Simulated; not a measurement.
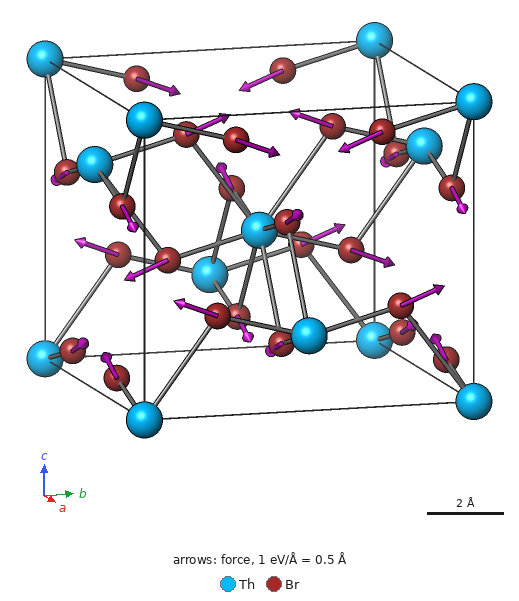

Starting geometry of crystalline ThBr₄ (set up in I4_1/amd) with the computed forces as purple arrows. Style: ball-and-stick. Shown: the conventional cell (2 times the calculation's cell), slightly off an axis. Lengths and directions refer to the drawn axes.

The start goes back to a measured structure.

Method: DFT, PAW plane waves, PBE. Settings: plane-wave cutoff 420 eV; k-point mesh 4 × 4 × 4; occupations fermi dirac; smearing width 0.1 eV; no spin polarisation; cell and atoms relaxed; force threshold 0.03 eV/Å; at most 80 steps.

### What follows when this structure is relaxed?

It isn't relaxed: the largest force vector, on Br atoms, is 2.64 eV/Å. The final displacements follow the starting forces only in part (cosine between the two patterns 0.77). The largest moves relative to the cell, 0.34 Å, are those of Br atoms. Th stays in place. The drawn cell changes as follows: a = b 9.091 → 9.028 Å (−0.7 %), c 8.060 → 8.252 Å (+2.4 %); the volume changes by +1.0 %. Among the contacts that change: Br–Th 2.614 → 2.890 Å, Br–Th 3.358 → 3.129 Å. The space group stays I4_1/amd (No. 141). The energy falls by 241 meV per atom in 7 accepted moves (9 points after the start). Largest force component: 2.5 eV/Å at the start, 0.0046 eV/Å at the end. The pressure goes from 8.25 to 0.03 GPa. The SCF was repeated twice at an unchanged geometry on a basis and grid sized afresh for the cell, which shifted the energy by less than 0.05 meV per atom at most.

The run behind this (10 atoms in its input) needed 2.3 min of wall time on 2 threads of Arm Neoverse V1. The command was `dft run input.yaml --threads 2 --pin off --max-ram 3584MiB --backend cpu --events-out ev --progress --plain --runs-dir out`. The host was shared, and the program was a development build.
